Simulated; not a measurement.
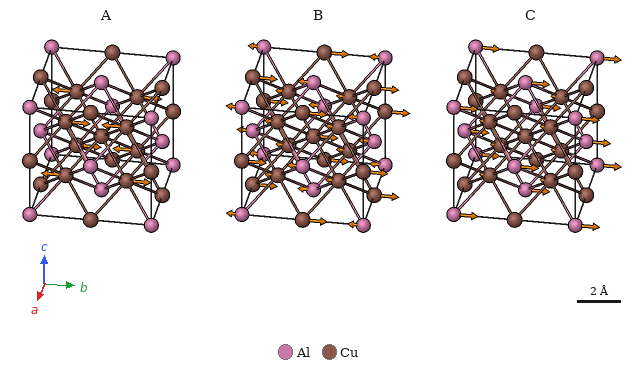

Three optical modes of a crystal of AlCu₃ at the zone centre, in no order (one member of each degenerate set). Displacements are drawn as orange arrows; their common scale and sign are arbitrary. A ball-and-stick model of the conventional cell (4 times the calculation's cell), seen from a free direction. Lengths and directions refer to the drawn axes.

All numbers below come from an electronic-structure code, DFT r2SCAN, scalar-relativistic, plane waves, PAW. Set-up: plane-wave cutoff 500 eV; k-point mesh 12 × 12 × 12; occupations fermi dirac; smearing width 0.15 eV; no spin polarisation.

The frequencies depend somewhat on the k-mesh and the smearing.

**Rank the modes by frequency, softest first.**

A (165 cm⁻¹), B (195 cm⁻¹), C (301 cm⁻¹). A, T₂g: The Al and Cu (4b) atoms stay at rest; all motion is along b; atoms of one kind move against one another, with no net shift of their sublattice. B, T₁u: The Cu (4b) sublattice moves against the Al and Cu (8c) sublattices, along b; the kinetic energy is shared as Cu 91 %, Al 9 %. C, T₁u: The Cu (4b) atoms hardly move; the Al sublattice moves against the Cu (8c) sublattice, along b; the kinetic energy is shared as Al 79 %, Cu 21 %. The crystal is metallic in this run.

Cost: a run of the r2SCAN phonon calculation behind this took 6.6 min on one thread of Intel Xeon 6975P-C (Granite Rapids), with a peak memory of 2.5 GiB. Command: `dft run input.yaml --threads 1 --pin off --max-ram 3072MiB --backend cpu --events-out ev --progress --plain --runs-dir out`. The host was shared, so the time is rough. The program was a development build.
